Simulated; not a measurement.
System: CoSi₂, space group Fm-3m (No. 225).

The given structure:
```xyz
3
Lattice="0.0000 2.6563 2.6563 2.6563 0.0000 2.6563 2.6563 2.6563 0.0000" Properties=species:S:1:pos:R:3 pbc="T T T"
Co    0.0000    0.0000    0.0000
Si    1.3281    1.3281    1.3281
Si    3.9844    3.9844    3.9844
```

Displacement pattern for amplitude 1 (x, y, z for each atom, in the order of the cell):
| atom | x | y | z |
| --- | --- | --- | --- |
| Co1 | 0.00 | 0.00 | 0.00 |
| Si2 | 0.58 | 0.58 | 0.58 |
| Si3 | −0.58 | −0.58 | −0.58 |

Computed with an electronic-structure code: a normal mode of the cell frozen into a crystal at growing amplitude, by plane-wave density functional theory with PAW datasets, free energies less that of the undisturbed cell, pressure positive in compression; scalar-relativistic. Level: PBEsol, no spin polarisation.

wave cutoff 420 eV; k mesh 16×16×16; occupations Gaussian; smearing width 0.15 eV; k shift (0, 0, 0) (mesh steps); start relaxed.

What does the calculation give for the energy change, force along the mode and pressure against mode amplitude? The mode amplitude takes the values −0.3000, −0.2250, −0.1500, −0.0750, 0.0000, 0.0750, 0.1500, 0.2250, 0.2625, 0.3000 Å.

The energy rises on both sides of the starting structure, which is therefore the lowest of these points. The energy change is 1383.8 meV/cell at mode amplitude −0.3000 Å and 876.0 meV/cell at 0.3000 Å; the lowest computed point is at mode amplitude 0.0000 Å (0.0 meV/cell), and no other minimum shows. The force along the mode falls from 10.7 eV/Å at mode amplitude −0.3000 Å to −5.2 eV/Å at 0.3000 Å, and changes sign near 0.000 Å. The pressure goes from 17.5 GPa at mode amplitude −0.3000 Å to 11.8 GPa at 0.3000 Å, not monotonically, with a low of 0.0 GPa at 0.0000 Å.

| mode amplitude, largest move (Å) | energy change (meV/cell) | force along the mode (eV/Å) | pressure (GPa) |
| --- | --- | --- | --- |
| −0.3000 | 1383.8 | 10.7 | 17.5 |
| −0.2250 | 719.0 | 7.1 | 9.6 |
| −0.1500 | 297.6 | 4.2 | 4.2 |
| −0.0750 | 70.6 | 1.9 | 1.0 |
| 0.0000 | 0.0 | 0.0 | 0.0 |
| 0.0750 | 64.3 | −1.7 | 0.9 |
| 0.1500 | 244.8 | −3.1 | 3.4 |
| 0.2250 | 520.5 | −4.2 | 7.2 |
| 0.2625 | 689.2 | −4.7 | 9.4 |
| 0.3000 | 876.0 | −5.2 | 11.8 |

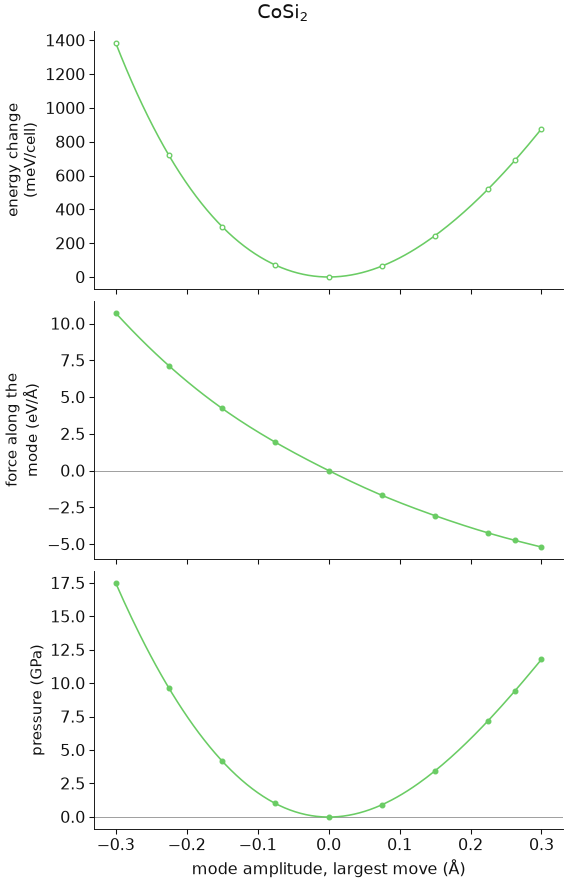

Note: no spin polarisation, a magnetic state may lie lower.

Run times: 10 of the runs behind this (PBEsol single point; inputs of 3 atoms) took 2.7 to 5 s of wall time each (median 4.2 s), on 1 to 2 threads of Intel Xeon 6975P-C (Granite Rapids). Launch command of the longest: `dft run input.yaml --threads 2 --pin off --max-ram 5120MiB --backend cpu --events-out ev --progress --plain --runs-dir out`. The hosts were shared, so the times are rough. The program was a development build.
